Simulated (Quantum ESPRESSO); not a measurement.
Co: relaxation of cell and atoms (part 1 of 3)

- system: Co (P6₃/mmc, 2 atoms in the cell)
- method: Kohn-Sham DFT of a periodic cell, PBE with D3, PseudoDojo 0.4.1 SR PBE standard, spin-polarised (Quantum ESPRESSO 7.5)

The structure derives from a Materials Project entry.

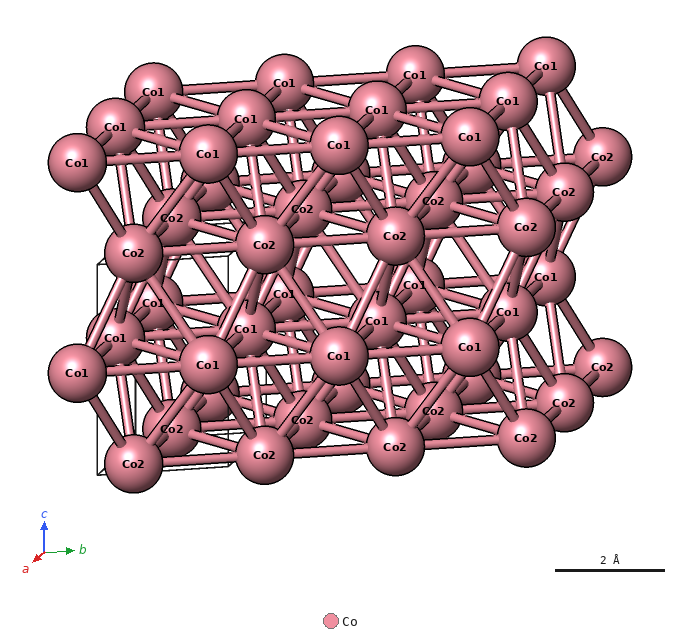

Fig. 1: The structure (ball-and-stick view of the cell of the calculation, repeated 3 × 4 × 2, seen slightly off an axis; atoms are numbered from 1 in the order of the input).

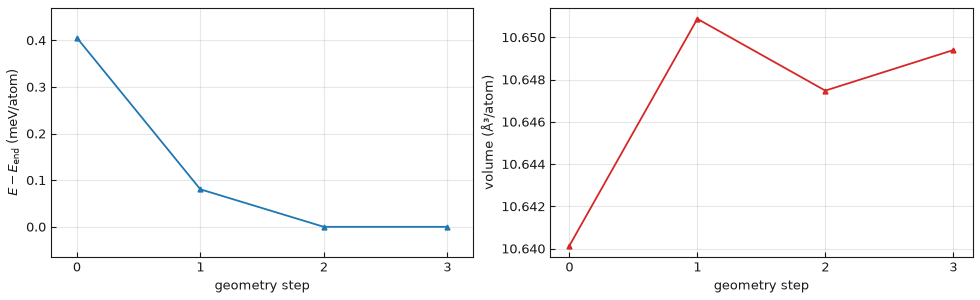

Fig. 2: Progress of the relaxation, step by step (steps are counted from 0). After 3 geometry steps the energy has fallen by 0.4 meV per atom. All forces vanish by symmetry, so only the cell relaxes. The atoms keep their places relative to the cell (all moves are under 0.005 Å). Cell: a = b 2.472 → 2.479 Å (+0.3 %), c 4.021 → 4.002 Å (−0.5 %). Volume +0.1 %. Among the contacts that change: Co1–Co1 2.472 → 2.479 Å, Co1–Co2 2.466 → 2.460 Å. The space group stays P6_3/mmc (No. 194). (Atoms are counted from 1 in the order of the input.)

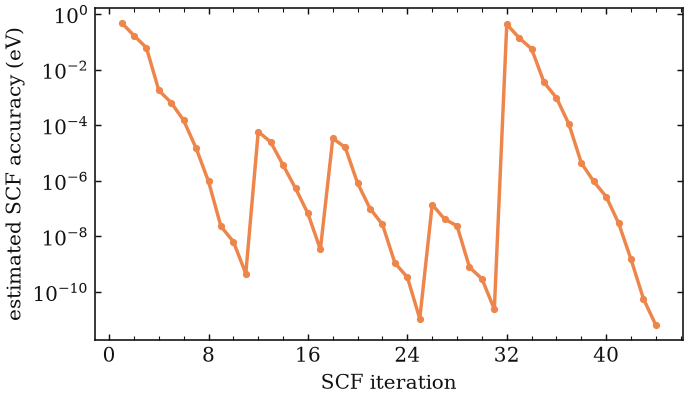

Fig. 3: Convergence of the self-consistent field: estimated SCF accuracy against the iteration. The field takes 44 iterations in all.

The input that produced these results follows, with the program's output.

The input:
```
&CONTROL
  calculation = 'vc-relax'
  prefix = 'pwscf'
  outdir = './tmp'
  pseudo_dir = './pseudo'
  tprnfor = .true.
  tstress = .true.
  disk_io = 'low'
  nstep = 40
  forc_conv_thr = 0.0004
  etot_conv_thr = 1d-05
/
&SYSTEM
  ibrav = 0
  nat = 2
  ntyp = 1
  ecutwfc = 96
  nbnd = 28
  occupations = 'smearing'
  smearing = 'fd'
  degauss = 0.00367493
  nspin = 2
  starting_magnetization(1) = 0.1176
  vdw_corr = 'grimme-d3'
  dftd3_version = 3
/
&ELECTRONS
  conv_thr = 4d-10
  electron_maxstep = 120
  mixing_beta = 0.3
/
&IONS
  ion_dynamics = 'bfgs'
/
&CELL
  cell_dynamics = 'bfgs'
  press = 0
  press_conv_thr = 0.3
/
ATOMIC_SPECIES
Co    58.9332 Co.upf
CELL_PARAMETERS bohr
   4.6714027971    0.0000000000    0.0000000000
  -2.3357013986    4.0455534936    0.0000000000
   0.0000000000    0.0000000000    7.5988610189
ATOMIC_POSITIONS bohr
Co     2.3357013988    1.3485178311    5.6991457641
Co    -0.0000000002    2.6970356625    1.8997152547
K_POINTS automatic
12 12 7 0 0 0
```

Command:
```bash
OMP_NUM_THREADS=1 pw.x -in pw.in > pw.out
```

Log:
```
This program is part of the open-source Quantum ESPRESSO suite
     for quantum simulation of materials; please cite
         "P. Giannozzi et al., J. Phys.:Condens. Matter 21 395502 (2009);
         "P. Giannozzi et al., J. Phys.:Condens. Matter 29 465901 (2017);
         "P. Giannozzi et al., J. Chem. Phys. 152 154105 (2020);
          URL
     in publications or presentations arising from this work. More details at

     Message from routine setup:
     using ibrav=0 with symmetry is DISCOURAGED, use correct ibrav instead

     G-vector sticks info
     --------------------
     sticks:   dense  smooth     PW     G-vecs:    dense   smooth      PW
     Sum         583     583    169                18341    18341    3015

     Using Slab Decomposition

     bravais-lattice index     =            0
     lattice parameter (alat)  =       4.6714  a.u.
     unit-cell volume          =     143.6064 (a.u.)^3
     number of atoms/cell      =            2
     number of atomic types    =            1
     number of electrons       =        34.00
     number of Kohn-Sham states=           28
     kinetic-energy cutoff     =      96.0000  Ry
     charge density cutoff     =     384.0000  Ry
     scf convergence threshold =      4.0E-10
     mixing beta               =       0.3000
     number of iterations used =            8  plain     mixing
     energy convergence thresh.=      1.0E-05
     force convergence thresh. =      4.0E-04
     press convergence thresh. =      3.0E-01
     Exchange-correlation= PBE
                           (   1   4   3   4   0   0   0)
     nstep                     =           40

     celldm(1)=   4.671403  celldm(2)=   0.000000  celldm(3)=   0.000000
     celldm(4)=   0.000000  celldm(5)=   0.000000  celldm(6)=   0.000000

     crystal axes: (cart. coord. in units of alat)
               a(1) = (   1.000000   0.000000   0.000000 )
               a(2) = (  -0.500000   0.866025   0.000000 )
               a(3) = (   0.000000   0.000000   1.626676 )

     reciprocal axes: (cart. coord. in units 2 pi/alat)
               b(1) = (  1.000000  0.577350 -0.000000 )
               b(2) = (  0.000000  1.154701  0.000000 )
               b(3) = (  0.000000 -0.000000  0.614750 )

     PseudoPot. # 1 for Co read from file:
     Co.upf
     Pseudo is Norm-conserving + core correction, Zval = 17.0
     Generated using ONCVPSP code by D. R. Hamann
     Using radial grid of 1388 points,  6 beta functions with:
                l(1) =   0
                l(2) =   0
                l(3) =   1
                l(4) =   1
                l(5) =   2
                l(6) =   2

     atomic species   valence    mass     pseudopotential
     Co               17.00    58.93320     Co( 1.00)

     Starting magnetic structure
     atomic species   magnetization
     Co              0.118

     24 Sym. Ops., with inversion, found (12 have fractional translation)

   Cartesian axes

     site n.     atom                  positions (alat units)
         1        Co     tau(   1) = (   0.5000000   0.2886751   1.2200074  )
         2        Co     tau(   2) = (  -0.0000000   0.5773503   0.4066691  )

     --------------------------------------------
     DFT-D3 Dispersion Correction (3-body terms):
     --------------------------------------------
       Reference C6 values for interpolation:

         atom   Coordination number   C6
         Co         0.000          1065.56
         Co         1.715           373.09
         Co         2.926           296.13
         Co         7.779           236.57

       Values used:

         atom   Coordination number  R0_AB[au]  C6      C8
         Co         9.616            3.243    236.57  20800.86
         Co         9.616            3.243    236.57  20800.86

         Molecular C6 ( Ry / a.u.^6 ) =       946.29

     number of k points=    76  Fermi-Dirac smearing, width (Ry)=  0.0037
                       cart. coord. in units 2pi/alat
        k(    1) = (   0.0000000   0.0000000   0.0000000), wk =   0.0009921
        k(    2) = (   0.0000000   0.0000000   0.0878215), wk =   0.0019841
        k(    3) = (   0.0000000   0.0000000   0.1756430), wk =   0.0019841
        k(    4) = (   0.0000000   0.0000000   0.2634645), wk =   0.0019841
        k(    5) = (   0.0000000   0.0962250   0.0000000), wk =   0.0059524
        k(    6) = (   0.0000000   0.0962250   0.0878215), wk =   0.0119048
        k(    7) = (   0.0000000   0.0962250   0.1756430), wk =   0.0119048
        k(    8) = (   0.0000000   0.0962250   0.2634645), wk =   0.0119048
        k(    9) = (   0.0000000   0.1924501   0.0000000), wk =   0.0059524
        k(   10) = (   0.0000000   0.1924501   0.0878215), wk =   0.0119048
        k(   11) = (   0.0000000   0.1924501   0.1756430), wk =   0.0119048
        k(   12) = (   0.0000000   0.1924501   0.2634645), wk =   0.0119048
        k(   13) = (   0.0000000   0.2886751   0.0000000), wk =   0.0059524
        k(   14) = (   0.0000000   0.2886751   0.0878215), wk =   0.0119048
        k(   15) = (   0.0000000   0.2886751   0.1756430), wk =   0.0119048
        k(   16) = (   0.0000000   0.2886751   0.2634645), wk =   0.0119048
        k(   17) = (   0.0000000   0.3849002   0.0000000), wk =   0.0059524
        k(   18) = (   0.0000000   0.3849002   0.0878215), wk =   0.0119048
        k(   19) = (   0.0000000   0.3849002   0.1756430), wk =   0.0119048
        k(   20) = (   0.0000000   0.3849002   0.2634645), wk =   0.0119048
        k(   21) = (   0.0000000   0.4811252   0.0000000), wk =   0.0059524
        k(   22) = (   0.0000000   0.4811252   0.0878215), wk =   0.0119048
        k(   23) = (   0.0000000   0.4811252   0.1756430), wk =   0.0119048
        k(   24) = (   0.0000000   0.4811252   0.2634645), wk =   0.0119048
        k(   25) = (   0.0000000  -0.5773503   0.0000000), wk =   0.0029762
        k(   26) = (   0.0000000  -0.5773503   0.0878215), wk =   0.0059524
        k(   27) = (   0.0000000  -0.5773503   0.1756430), wk =   0.0059524
        k(   28) = (   0.0000000  -0.5773503   0.2634645), wk =   0.0059524
        k(   29) = (   0.0833333   0.1443376   0.0000000), wk =   0.0059524
        k(   30) = (   0.0833333   0.1443376   0.0878215), wk =   0.0119048
        k(   31) = (   0.0833333   0.1443376   0.1756430), wk =   0.0119048
        k(   32) = (   0.0833333   0.1443376   0.2634645), wk =   0.0119048
        k(   33) = (   0.0833333   0.2405626   0.0000000), wk =   0.0119048
        k(   34) = (   0.0833333   0.2405626   0.0878215), wk =   0.0238095
        k(   35) = (   0.0833333   0.2405626   0.1756430), wk =   0.0238095
        k(   36) = (   0.0833333   0.2405626   0.2634645), wk =   0.0238095
        k(   37) = (   0.0833333   0.3367877   0.0000000), wk =   0.0119048
        k(   38) = (   0.0833333   0.3367877   0.0878215), wk =   0.0238095
        k(   39) = (   0.0833333   0.3367877   0.1756430), wk =   0.0238095
        k(   40) = (   0.0833333   0.3367877   0.2634645), wk =   0.0238095
        k(   41) = (   0.0833333   0.4330127   0.0000000), wk =   0.0119048
        k(   42) = (   0.0833333   0.4330127   0.0878215), wk =   0.0238095
        k(   43) = (   0.0833333   0.4330127   0.1756430), wk =   0.0238095
        k(   44) = (   0.0833333   0.4330127   0.2634645), wk =   0.0238095
        k(   45) = (   0.0833333   0.5292377   0.0000000), wk =   0.0119048
        k(   46) = (   0.0833333   0.5292377   0.0878215), wk =   0.0238095
        k(   47) = (   0.0833333   0.5292377   0.1756430), wk =   0.0238095
        k(   48) = (   0.0833333   0.5292377   0.2634645), wk =   0.0238095
        k(   49) = (   0.1666667   0.2886751   0.0000000), wk =   0.0059524
        k(   50) = (   0.1666667   0.2886751   0.0878215), wk =   0.0119048
        k(   51) = (   0.1666667   0.2886751   0.1756430), wk =   0.0119048
        k(   52) = (   0.1666667   0.2886751   0.2634645), wk =   0.0119048
        k(   53) = (   0.1666667   0.3849002   0.0000000), wk =   0.0119048
        k(   54) = (   0.1666667   0.3849002   0.0878215), wk =   0.0238095
        k(   55) = (   0.1666667   0.3849002   0.1756430), wk =   0.0238095
        k(   56) = (   0.1666667   0.3849002   0.2634645), wk =   0.0238095
        k(   57) = (   0.1666667   0.4811252   0.0000000), wk =   0.0119048
        k(   58) = (   0.1666667   0.4811252   0.0878215), wk =   0.0238095
        k(   59) = (   0.1666667   0.4811252   0.1756430), wk =   0.0238095
        k(   60) = (   0.1666667   0.4811252   0.2634645), wk =   0.0238095
        k(   61) = (   0.1666667   0.5773503   0.0000000), wk =   0.0059524
        k(   62) = (   0.1666667   0.5773503   0.0878215), wk =   0.0119048
        k(   63) = (   0.1666667   0.5773503   0.1756430), wk =   0.0119048
        k(   64) = (   0.1666667   0.5773503   0.2634645), wk =   0.0119048
        k(   65) = (   0.2500000   0.4330127   0.0000000), wk =   0.0059524
        k(   66) = (   0.2500000   0.4330127   0.0878215), wk =   0.0119048
        k(   67) = (   0.2500000   0.4330127   0.1756430), wk =   0.0119048
        k(   68) = (   0.2500000   0.4330127   0.2634645), wk =   0.0119048
        k(   69) = (   0.2500000   0.5292377   0.0000000), wk =   0.0119048
        k(   70) = (   0.2500000   0.5292377   0.0878215), wk =   0.0238095
        k(   71) = (   0.2500000   0.5292377   0.1756430), wk =   0.0238095
        k(   72) = (   0.2500000   0.5292377   0.2634645), wk =   0.0238095
        k(   73) = (   0.3333333   0.5773503   0.0000000), wk =   0.0019841
        k(   74) = (   0.3333333   0.5773503   0.0878215), wk =   0.0039683
        k(   75) = (   0.3333333   0.5773503   0.1756430), wk =   0.0039683
        k(   76) = (   0.3333333   0.5773503   0.2634645), wk =   0.0039683

     Dense  grid:    18341 G-vectors     FFT dimensions: (  30,  30,  48)

     Generating pointlists ...
     new r_m :   0.4114 (alat units)  1.9220 (a.u.) for type    1

     Initial potential from superposition of free atoms

     starting charge      33.9994, renormalised to      34.0000
     Starting wfcs are   20 randomized atomic wfcs +    8 random wfcs

     Self-consistent Calculation

     iteration #  1     ecut=    96.00 Ry     beta= 0.30
     Davidson diagonalization with overlap
     ethr =  1.00E-02,  avg # of iterations =  4.4

     Threshold (ethr) on eigenvalues was too large:
     Diagonalizing with lowered threshold

     Davidson diagonalization with overlap
     ethr =  1.03E-04,  avg # of iterations =  2.2

     total energy              =    -612.18072311 Ry
     estimated scf accuracy    <       0.03570812 Ry

     total magnetization       =     3.26 Bohr mag/cell
     absolute magnetization    =     3.33 Bohr mag/cell

     iteration #  2     ecut=    96.00 Ry     beta= 0.30
     Davidson diagonalization with overlap
     ethr =  1.05E-04,  avg # of iterations =  1.0

     total energy              =    -612.18776189 Ry
     estimated scf accuracy    <       0.01225362 Ry

     total magnetization       =     3.24 Bohr mag/cell
     absolute magnetization    =     3.36 Bohr mag/cell

     iteration #  3     ecut=    96.00 Ry     beta= 0.30
     Davidson diagonalization with overlap
     ethr =  3.60E-05,  avg # of iterations =  1.0

     total energy              =    -612.19137853 Ry
     estimated scf accuracy    <       0.00454996 Ry

     total magnetization       =     3.23 Bohr mag/cell
     absolute magnetization    =     3.41 Bohr mag/cell

     iteration #  4     ecut=    96.00 Ry     beta= 0.30
     Davidson diagonalization with overlap
     ethr =  1.34E-05,  avg # of iterations =  1.3

     total energy              =    -612.19225855 Ry
     estimated scf accuracy    <       0.00013245 Ry

     total magnetization       =     3.22 Bohr mag/cell
     absolute magnetization    =     3.51 Bohr mag/cell

     iteration #  5     ecut=    96.00 Ry     beta= 0.30
     Davidson diagonalization with overlap
     ethr =  3.90E-07,  avg # of iterations =  2.4

     total energy              =    -612.19234614 Ry
     estimated scf accuracy    <       0.00004788 Ry

     total magnetization       =     3.23 Bohr mag/cell
     absolute magnetization    =     3.55 Bohr mag/cell

     iteration #  6     ecut=    96.00 Ry     beta= 0.30
     Davidson diagonalization with overlap
     ethr =  1.41E-07,  avg # of iterations =  2.0

     total energy              =    -612.19240842 Ry
     estimated scf accuracy    <       0.00001099 Ry

     total magnetization       =     3.25 Bohr mag/cell
     absolute magnetization    =     3.60 Bohr mag/cell

     iteration #  7     ecut=    96.00 Ry     beta= 0.30
     Davidson diagonalization with overlap
     ethr =  3.23E-08,  avg # of iterations =  1.5

     total energy              =    -612.19241081 Ry
     estimated scf accuracy    <       0.00000108 Ry

     total magnetization       =     3.25 Bohr mag/cell
     absolute magnetization    =     3.60 Bohr mag/cell

     iteration #  8     ecut=    96.00 Ry     beta= 0.30
     Davidson diagonalization with overlap
     ethr =  3.17E-09,  avg # of iterations =  1.5

     total energy              =    -612.19241121 Ry
     estimated scf accuracy    <       0.00000007 Ry

     total magnetization       =     3.25 Bohr mag/cell
     absolute magnetization    =     3.60 Bohr mag/cell

     iteration #  9     ecut=    96.00 Ry     beta= 0.30
     Davidson diagonalization with overlap
     ethr =  2.04E-10,  avg # of iterations =  2.0

     total energy              =    -612.19241129 Ry
     estimated scf accuracy    <          1.7E-09 Ry

     total magnetization       =     3.25 Bohr mag/cell
     absolute magnetization    =     3.60 Bohr mag/cell

     iteration # 10     ecut=    96.00 Ry     beta= 0.30
     Davidson diagonalization with overlap
     ethr =  5.12E-12,  avg # of iterations =  1.1

     total energy              =    -612.19241129 Ry
     estimated scf accuracy    <          4.8E-10 Ry

     total magnetization       =     3.25 Bohr mag/cell
     absolute magnetization    =     3.60 Bohr mag/cell

     iteration # 11     ecut=    96.00 Ry     beta= 0.30
     Davidson diagonalization with overlap
     ethr =  1.40E-12,  avg # of iterations =  1.8

     Magnetic moment per site  (integrated on atomic sphere of radius R)
     atom   1 (R=0.411)  charge= 15.5883  magn=  1.7044
     atom   2 (R=0.411)  charge= 15.5883  magn=  1.7044

     End of self-consistent calculation

     Number of k-points >= 100: set verbosity='high' to print the bands.

     the Fermi energy is    19.6563 ev
```

Run time: the PBE+D3 cell relaxation behind this (2 atoms in its input) took 7.5 min (wall time) on one thread of Arm Neoverse V2. The host was shared with other jobs, which can slow a run.
